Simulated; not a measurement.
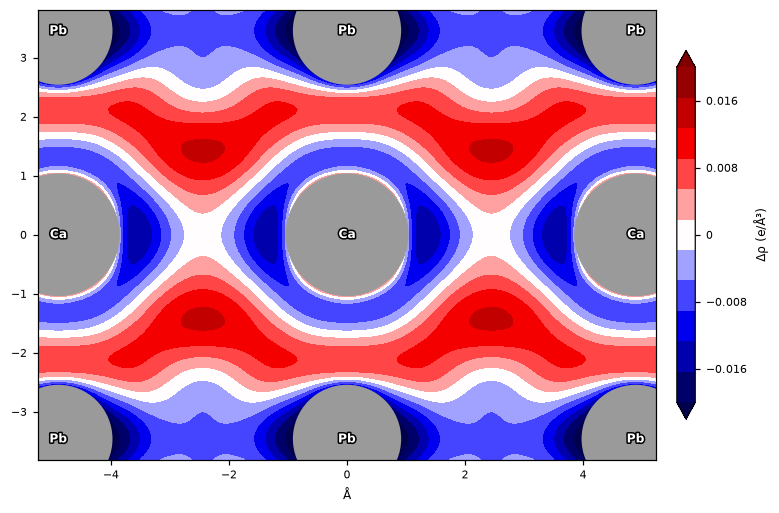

*CaPb$_{3}$. Bonding charge density, ρ(crystal) − Σ ρ(neutral atoms): a map on the (101) plane of the conventional cell, with grey discs over the atomic cores. Cores are masked to 1.0 Å (Ca) and 0.9 Å (Pb).*

Space group Pm-3m.

Level of theory: DFT PBEsol, scalar-relativistic, plane waves, PAW.

The plotted fields are those of the smooth pseudo-waves, so they aren't physical inside the PAW spheres.

Describe the bonding charge.

Answer. Ca–Pb (3.46 Å): Δρ is about zero at the midpoint.
- Pb–Pb (3.46 Å): Δρ is +0.011 e/Å³ at the midpoint (this contact isn't in the plane drawn).
- Over the whole cell, outside the masked cores, the largest gain, 0.013 e/Å³, lies 1.8 Å from a lead nucleus, and the largest loss lies at the edge of the masked core of Pb.
- In all about 0.12 e an atom is rearranged against the free atoms.

Run time: 33 s on 1 thread of Arm Neoverse N1, with other jobs on the host, peak memory 0.4 GiB.
